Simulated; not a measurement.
System: WS2 (slab).

```xyz
27
Lattice="9.4716 0.0000 0.0000 -4.7358 8.2027 0.0000 0.0000 0.0000 22.7118" Properties=species:S:1:pos:R:3 pbc="T T T"
S     3.1572    1.8228    8.0000
S     1.5785    4.5571    8.0000
S     0.0000    7.2913    8.0000
S     6.3144    1.8228    8.0000
S     4.7358    4.5571    8.0000
S     3.1572    7.2913    8.0000
S     0.0000    1.8228    8.0000
S    -1.5786    4.5571    8.0000
S    -3.1572    7.2913    8.0000
W     1.5771    0.9112    9.5807
W     0.0000    3.6458    9.5735
W    -1.5784    6.3795    9.5746
W     4.7358    0.9113    9.5771
W     3.1570    3.6458    9.5773
W     1.5784    6.3794    9.5746
W     7.8943    0.9111    9.5807
W     6.3146    3.6458    9.5773
W     4.7359    6.3807    9.5787
S     3.1583    1.8233   11.1542
S     1.5771    4.5567   11.1537
S     0.0000    7.2904   11.1537
S     6.3133    1.8233   11.1542
S     4.7358    4.5574   11.1551
S     3.1552    7.2886   11.1524
S    -0.0003    1.8274   11.1531
S    -1.5771    4.5567   11.1537
S    -3.1550    7.2886   11.1526
```

These are results of DFT PBE+D3(BJ), scalar-relativistic, plane waves, PAW, not measurements.

Predict the valence pseudo-density between the atoms.

Answer. W–S (2.41 Å): ρ at the midpoint is about 0.63 e/Å³.

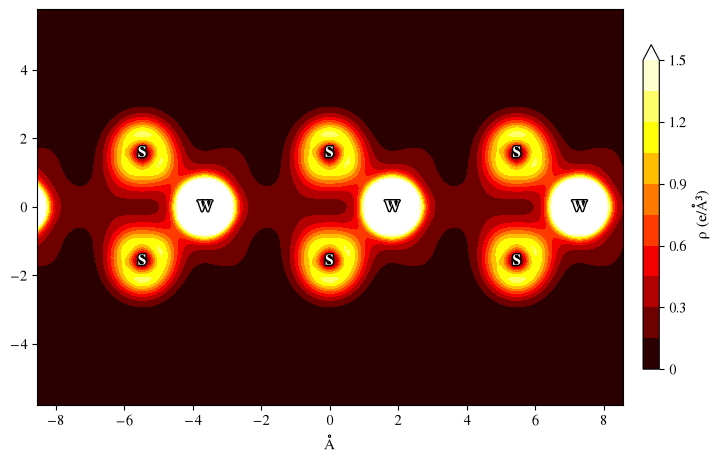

Computed valence pseudo-density on the (110) plane of the calculation cell, a cut from vacuum to vacuum. 

A run of the PBE+D3(BJ) single point behind this (27 atoms in its input) needed 21 s of wall time on 4 threads of Intel Xeon Platinum 8259CL (Skylake/Cascade Lake), with a peak memory of 4.8 GiB. The command was `dft run input.yaml --threads 4 --pin off --max-ram 10240MiB --backend cpu --events-out ev --progress --plain --runs-dir out`. The host was shared, and the program was a development build.
